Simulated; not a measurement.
SnS₂

The calculation's input:

```
crystal:
  lattice:
    - [-5.5546873704, -3.2070002486, -6.8276761257]
    - [0.0, 6.4140004972, -6.8276761257]
    - [5.5546873704, -3.2070002486, -6.8276761257]
  atoms:
    - { symbol: Sn, position: [0.6666666667, 0.0, 0.3333333333] }
    - { symbol: Sn, position: [0.6666666667, 0.3333333333, 0.0] }
    - { symbol: Sn, position: [0.3333333333, 0.0, 0.6666666667] }
    - { symbol: Sn, position: [0.6666666667, 0.6666666667, 0.6666666667] }
    - { symbol: Sn, position: [0.3333333333, 0.3333333333, 0.3333333333] }
    - { symbol: Sn, position: [0.0, 0.0, 0.0] }
    - { symbol: Sn, position: [0.3333333333, 0.6666666667, 0.0] }
    - { symbol: Sn, position: [1.0, 0.3333333333, 0.6666666667] }
    - { symbol: Sn, position: [1.0, 0.6666666667, 0.3333333333] }
    - { symbol: S, position: [0.4834055591, 0.1500722258, 0.1500722258] }
    - { symbol: S, position: [0.4834055591, 0.4834055591, 0.8167388924] }
    - { symbol: S, position: [0.1500722258, 0.1500722258, 0.4834055591] }
    - { symbol: S, position: [0.4834055591, 0.8167388924, 0.4834055591] }
    - { symbol: S, position: [0.1500722258, 0.4834055591, 0.1500722258] }
    - { symbol: S, position: [0.8167388924, 0.1500722258, 0.8167388924] }
    - { symbol: S, position: [0.1500722258, 0.8167388924, 0.8167388924] }
    - { symbol: S, position: [0.8167388924, 0.4834055591, 0.4834055591] }
    - { symbol: S, position: [0.8167388924, 0.8167388924, 0.1500722258] }
    - { symbol: S, position: [0.1832611076, 0.8499277742, 0.1832611076] }
    - { symbol: S, position: [0.1832611076, 0.1832611076, 0.8499277742] }
    - { symbol: S, position: [0.8499277742, 0.8499277742, 0.5165944409] }
    - { symbol: S, position: [0.1832611076, 0.5165944409, 0.5165944409] }
    - { symbol: S, position: [0.8499277742, 0.1832611076, 0.1832611076] }
    - { symbol: S, position: [0.5165944409, 0.8499277742, 0.8499277742] }
    - { symbol: S, position: [0.8499277742, 0.5165944409, 0.8499277742] }
    - { symbol: S, position: [0.5165944409, 0.1832611076, 0.5165944409] }
    - { symbol: S, position: [0.5165944409, 0.5165944409, 0.1832611076] }
basis:
  ecutwfc: 420
  xc_grid: 2
kpoints:
  mp_grid: { grid: [2, 2, 2], shift: [0.5, 0.5, 0.5] }
hamiltonian:
  xc: pbe
scf:
  occupations: { method: gaussian, width: 0.01 }
output:
  forces: true
  stress: true
  eigenvalues: true
  write_density: true
  write_potential: true
  elf: true
  volumetric_format: npy
```

Run with:

```sh
dft run input.yaml --threads 4 --pin off --max-ram 10240MiB --backend cpu --events-out ev --progress --plain --runs-dir out
```

Space group P-3m1; a cell that goes back to a database of computed crystals (as listed there, or changed since), not necessarily the ambient phase.

Theory: DFT PBE, scalar-relativistic, plane waves, PAW.

### What can the converged valence pseudo-density and electron localisation function tell about the bonding?

Sn–S (2.60 Å): ρ at the midpoint is about 0.43 e/Å³; the ELF peaks at about 0.85 in the valence shell of S, 0.8 Å from its nucleus, and is about 0.55 at the midpoint.

### Does the calculation give a band gap?

It is gapped, with a Kohn–Sham gap of 1.6 eV on the k-point mesh, an upper bound to the gap of this method.

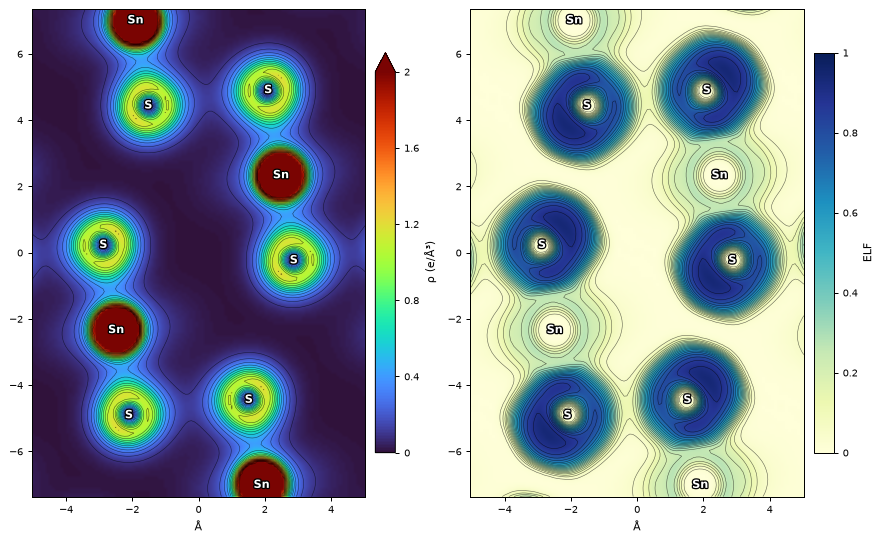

Computed valence pseudo-density and electron localisation function on the (101̄) plane of the calculation cell, in this order. 

In a PAW calculation such maps are meaningful between the atoms, not at the nuclei.

Cost: a run of the PBE single point behind this (27 atoms in its input) took 3.7 s of wall time on 4 threads of Intel Xeon 6975P-C (Granite Rapids), with a peak memory of 1.4 GiB. The host was shared with other jobs. The program was a development build.
